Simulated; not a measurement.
**Single-point calculation, with input and output: Ru (part 2 of 2)**

Continued. System: Ru (slab, 16 atoms in the cell). Method: DFT PBE, scalar-relativistic, plane waves, PAW, no spin polarisation; cutoff 420 eV, 4×4×1 k-mesh, Gaussian smearing of 0.1 eV. The structure derives from an entry of the Crystallography Open Database. It belongs to a series of runs on one base structure; here: the slab at its places in the relaxed adsorbed structure.

Geometry of the input (Å; fractional positions):
```
5.4401  0.0000  0.0000
-2.7200  4.7112  0.0000
0.0000  0.0000  26.2569
Ru 0.3333  0.1667  0.3047
Ru 0.3333  0.6667  0.3047
Ru 0.8333  0.1667  0.3047
Ru 0.8333  0.6667  0.3047
Ru 0.1667  0.3333  0.3865
Ru 0.1667  0.8333  0.3865
Ru 0.6667  0.3333  0.3865
Ru 0.6667  0.8333  0.3865
Ru 0.3332  0.1665  0.4687
Ru 0.3333  0.6667  0.4686
Ru 0.8333  0.1666  0.4688
Ru 0.8333  0.6667  0.4687
Ru 0.1667  0.3336  0.5474
Ru 0.1665  0.8329  0.5473
Ru 0.6666  0.3333  0.5475
Ru 0.6665  0.8330  0.5473
```

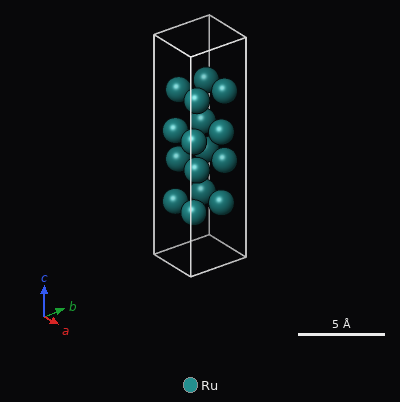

Fig. 1: The structure (spheres-only view of the cell of the calculation, with the vacuum cut short, seen slightly off an axis). An atom can appear more than once, as a periodic image.

Output, continued
```
  k-point 1: bands = ["-68.9214", "-68.8331", "-68.8145", "-68.8136", "-68.8010", "-68.7401", "-68.7283", "-68.7278", "-68.4110", "-68.3468", "-68.3384", "-68.3344", "-68.3323", "-68.2718", "-68.2580", "-68.2579", "-39.2507", "-39.2485", "-39.2399", "-39.2091", "-39.1713", "-39.1696", "-39.1524", "-38.9396", "-38.9285", "-38.9282", "-38.8551", "-38.8221", "-38.8215", "-38.7678", "-38.7423", "-38.7420", "-38.6882", "-38.6369", "-38.6364", "-38.6074", "-38.5498", "-38.5368", "-38.5325", "-38.5324", "-38.5304", "-38.5187", "-38.4560", "-38.4553", "-38.4379", "-38.4268", "-38.3122", "-38.3110", "-38.2991", "-38.2959", "-38.2387", "-38.2386", "-38.2380", "-38.2202", "-38.2084", "-38.2073", "-38.1424", "-38.1421", "-38.1346", "-38.0935", "-38.0660", "-38.0265", "-38.0240", "-37.9527", "-2.6438", "-1.5597", "-1.4878", "-1.3708", "-1.3310", "-1.3298", "-1.2878", "-1.2873", "-1.1457", "-1.1435", "-1.0724", "-1.0702", "-0.7131", "-0.4786", "-0.2589", "-0.2584", "-0.0568", "-0.0211", "-0.0205", "0.0840", "0.0916", "0.0917", "0.6797", "0.7662", "0.7663", "0.9551", "1.1632", "1.2899", "1.2917", "1.3207", "1.7043", "1.7286", "1.7700", "1.7729", "1.8444", "1.9058", "1.9623", "1.9800", "2.2168", "2.2178", "2.3580", "2.4888", "2.5214", "2.5886", "2.6575", "2.6583", "2.7035", "2.7320", "2.8267", "3.0662", "3.0664", "3.0842", "3.4292", "3.5629", "3.5636", "3.5702", "3.7150", "3.9308", "3.9341", "4.0065", "4.2308", "4.3223", "4.3245", "4.3276", "4.6886", "4.8887", "4.9183", "4.9184", "4.9687", "5.0218", "5.0755", "5.0766", "5.2413", "5.3261", "5.4314", "5.4382", "5.4390", "5.4576", "5.5728", "5.5739", "5.6861", "5.6868", "5.9368", "5.9383", "5.9665", "6.4459", "7.1950", "7.7157", "7.8666", "7.8668"]
  k-point 2: bands = ["-68.8785", "-68.8773", "-68.8146", "-68.8136", "-68.7704", "-68.7699", "-68.7283", "-68.7277", "-68.3801", "-68.3779", "-68.3344", "-68.3323", "-68.3053", "-68.3051", "-68.2580", "-68.2579", "-39.1693", "-39.1664", "-39.1567", "-39.1543", "-39.1177", "-39.1158", "-38.9910", "-38.9889", "-38.9570", "-38.9554", "-38.8195", "-38.8180", "-38.8031", "-38.8023", "-38.7428", "-38.7427", "-38.7190", "-38.7189", "-38.6811", "-38.6808", "-38.6209", "-38.6188", "-38.4836", "-38.4832", "-38.4819", "-38.4814", "-38.4149", "-38.4140", "-38.3546", "-38.3513", "-38.3147", "-38.3131", "-38.2834", "-38.2828", "-38.2708", "-38.2701", "-38.2624", "-38.2609", "-38.2385", "-38.2382", "-38.2087", "-38.2086", "-38.2009", "-38.2004", "-38.0805", "-38.0785", "-38.0099", "-38.0093", "-1.6003", "-1.5988", "-0.9234", "-0.9224", "-0.9067", "-0.9066", "-0.7078", "-0.7033", "-0.6665", "-0.6649", "-0.2725", "-0.2723", "-0.1188", "-0.1171", "-0.1037", "-0.1035", "0.1510", "0.1525", "0.2245", "0.2295", "0.5271", "0.5306", "0.6703", "0.6721", "0.8348", "0.8369", "0.9451", "0.9476", "1.2207", "1.2225", "1.5099", "1.5104", "1.5496", "1.5560", "1.7960", "1.7989", "2.0631", "2.0706", "2.2213", "2.2340", "2.2763", "2.2787", "2.3498", "2.3547", "2.4348", "2.4357", "2.4692", "2.4736", "2.5730", "2.5776", "2.6295", "2.6342", "2.6836", "2.6840", "2.6987", "2.7031", "3.2775", "3.2805", "3.6199", "3.6219", "3.7101", "3.7107", "3.7149", "3.7192", "4.2161", "4.2243", "4.3001", "4.3024", "4.3420", "4.3428", "4.4443", "4.4496", "4.6328", "4.6329", "5.2129", "5.2156", "5.2545", "5.2551", "5.7699", "5.7702", "5.7711", "5.7733", "5.8533", "5.8577", "5.9174", "5.9193", "8.0468", "8.0508", "8.1553", "8.1556"]
  k-point 9: bands = ["-68.8782", "-68.8776", "-68.8144", "-68.8138", "-68.7702", "-68.7701", "-68.7281", "-68.7279", "-68.3795", "-68.3785", "-68.3340", "-68.3327", "-68.3052", "-68.3051", "-68.2580", "-68.2579", "-39.1685", "-39.1672", "-39.1560", "-39.1550", "-39.1170", "-39.1165", "-38.9903", "-38.9896", "-38.9564", "-38.9557", "-38.8190", "-38.8187", "-38.8029", "-38.8027", "-38.7428", "-38.7427", "-38.7191", "-38.7189", "-38.6811", "-38.6808", "-38.6203", "-38.6194", "-38.4835", "-38.4834", "-38.4817", "-38.4814", "-38.4147", "-38.4144", "-38.3534", "-38.3525", "-38.3144", "-38.3133", "-38.2831", "-38.2830", "-38.2709", "-38.2701", "-38.2618", "-38.2614", "-38.2383", "-38.2383", "-38.2087", "-38.2087", "-38.2007", "-38.2005", "-38.0800", "-38.0791", "-38.0098", "-38.0095", "-1.5999", "-1.5993", "-0.9231", "-0.9226", "-0.9069", "-0.9065", "-0.7062", "-0.7046", "-0.6659", "-0.6656", "-0.2726", "-0.2720", "-0.1180", "-0.1178", "-0.1037", "-0.1034", "0.1515", "0.1518", "0.2262", "0.2279", "0.5281", "0.5296", "0.6709", "0.6717", "0.8356", "0.8358", "0.9459", "0.9467", "1.2215", "1.2218", "1.5097", "1.5104", "1.5517", "1.5540", "1.7965", "1.7978", "2.0655", "2.0681", "2.2249", "2.2308", "2.2763", "2.2782", "2.3513", "2.3537", "2.4350", "2.4355", "2.4708", "2.4719", "2.5744", "2.5764", "2.6311", "2.6328", "2.6835", "2.6838", "2.7002", "2.7018", "3.2785", "3.2795", "3.6205", "3.6211", "3.7100", "3.7106", "3.7165", "3.7178", "4.2192", "4.2212", "4.3011", "4.3017", "4.3424", "4.3426", "4.4462", "4.4477", "4.6326", "4.6330", "5.2136", "5.2146", "5.2544", "5.2550", "5.7701", "5.7705", "5.7719", "5.7724", "5.8545", "5.8556", "5.9180", "5.9187", "8.0488", "8.0492", "8.1553", "8.1556"]
```

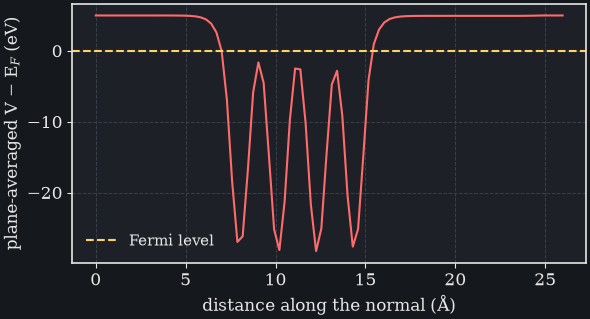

Fig. 2: Plane average of the electrostatic potential energy of an electron across the cell, from the Fermi level. The vacuum level lies 4.93 eV above the Fermi level on the upper side and 4.98 eV on the lower.

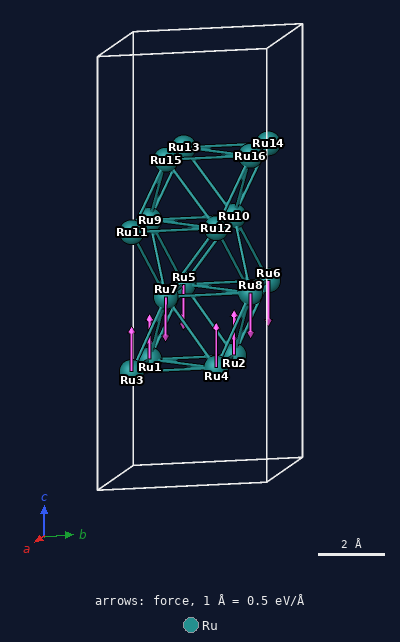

Fig. 3: Forces on the atoms as pink arrows (ball-and-stick view of the cell of the calculation, with the vacuum cut short, seen slightly off an axis; atoms are numbered from 1 in the order of the input); the smallest are left out. The largest act on Ru1, Ru2, Ru3, Ru4, Ru5, Ru6 and 1 more (0.72 eV/Å); Ru7 (0.71 eV/Å). The geometry is not a stationary point of this energy.

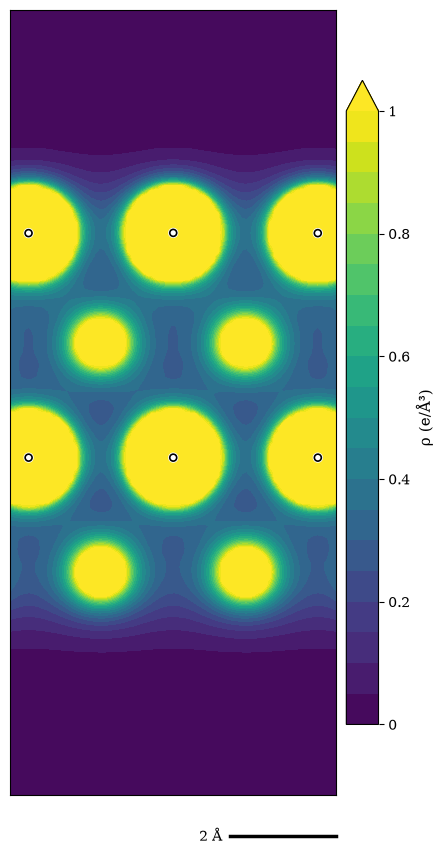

Fig. 4: Valence charge density (pseudo) on the (100) plane of the calculation cell, a cut from vacuum to vacuum. Circles mark the nuclei in the plane (Ru). The section cuts through Ru sites. Ru–Ru (2.72 Å): ρ at the midpoint is about 0.38 e/Å³. The density dies away to nearly zero in the vacuum. The plotted fields are those of the smooth pseudo-waves, so they aren't physical inside the PAW spheres.

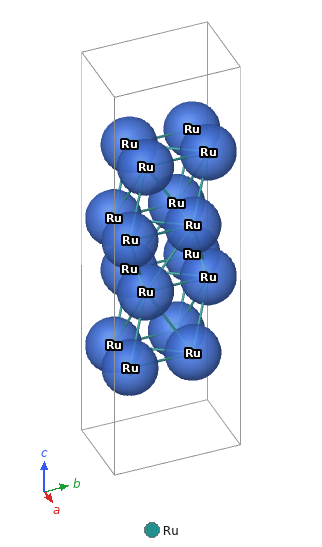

Fig. 5: Isosurface of the valence electron density at 1 e/Å³ (blue), seen slightly off an axis. Sticks mark near contacts. At this value the density breaks into separate islands; it holds about 75 % of the electrons treated as valence (semicore included). It is pinched off along the Ru–Ru (2.59 Å), Ru–Ru (2.66 Å) and Ru–Ru (2.72 Å) contacts. On the grid the lowest density along these lines, outside the cores, is 0.48 e/Å³ (Ru–Ru, 2.59 Å), 0.42 e/Å³ (Ru–Ru, 2.66 Å) and 0.38 e/Å³ (Ru–Ru, 2.72 Å).

The PBE single point behind this (16 atoms in its input) took 28 s of wall time on 4 threads of Arm Neoverse V2, with a peak memory of 2.2 GiB. Launch command: `dft run input.yaml --threads 4 --pin off --max-ram 10240MiB --backend cpu --events-out ev --progress --plain --runs-dir out`. The host was shared, and the program was a development build.
